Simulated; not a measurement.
System: Ti$_{2}$Cd.

Space group I4/mmm.

```yaml
crystal:
  lattice:
    - [2.86500, 0.00000, 0.00000]
    - [0.00000, 2.86500, 0.00000]
    - [0.00000, 0.00000, 13.42000]
  atoms:
    - { symbol: Ti, position: [0.00000, 0.00000, 0.32400] }
    - { symbol: Ti, position: [0.50000, 0.50000, 0.82400] }
    - { symbol: Ti, position: [0.50000, 0.50000, 0.17600] }
    - { symbol: Ti, position: [0.00000, 0.00000, 0.67600] }
    - { symbol: Cd, position: [0.00000, 0.00000, 0.00000] }
    - { symbol: Cd, position: [0.50000, 0.50000, 0.50000] }
```

Computed with DFT PBE, scalar-relativistic, plane waves, PAW.

Which states lie at the band edges, or at the Fermi level if it is a metal?

The calculation finds no gap at the Fermi level. The states at the Fermi level: Ti 3d (95 %) by Löwdin projection on a minimal orbital set; in space Ti about 85 % and Cd about 15 %.

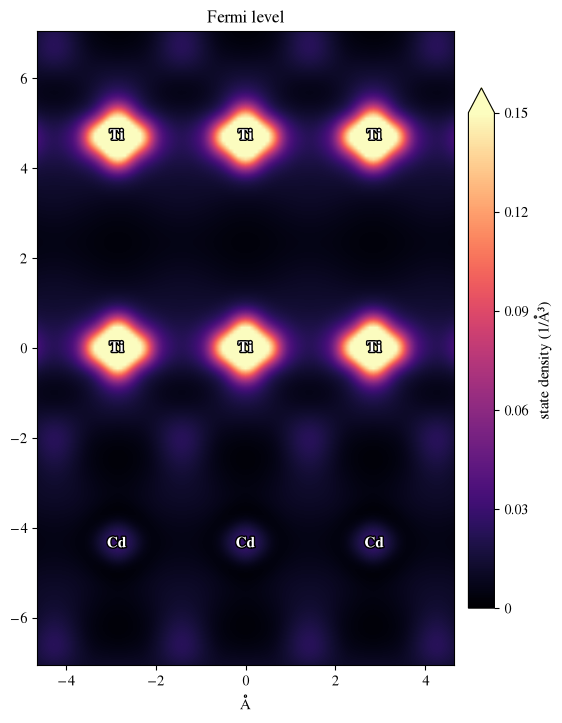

Computed densities of these states (window −0.25 to +0.25 eV about the Fermi level) on the (100) plane of the conventional cell.

Core electrons are frozen (PAW), so the fields are smoothed inside the atomic spheres.

Timing: of two timed runs behind this (inputs of 3 atoms), the shorter took 20 s of wall time and the longer 50 s, on one thread of Arm Neoverse N1. Launch command: `dft run input.yaml --threads 1 --pin off --max-ram 2560MiB --backend cpu --events-out ev --progress --plain --runs-dir out`. The hosts were shared, and the program was a development build.
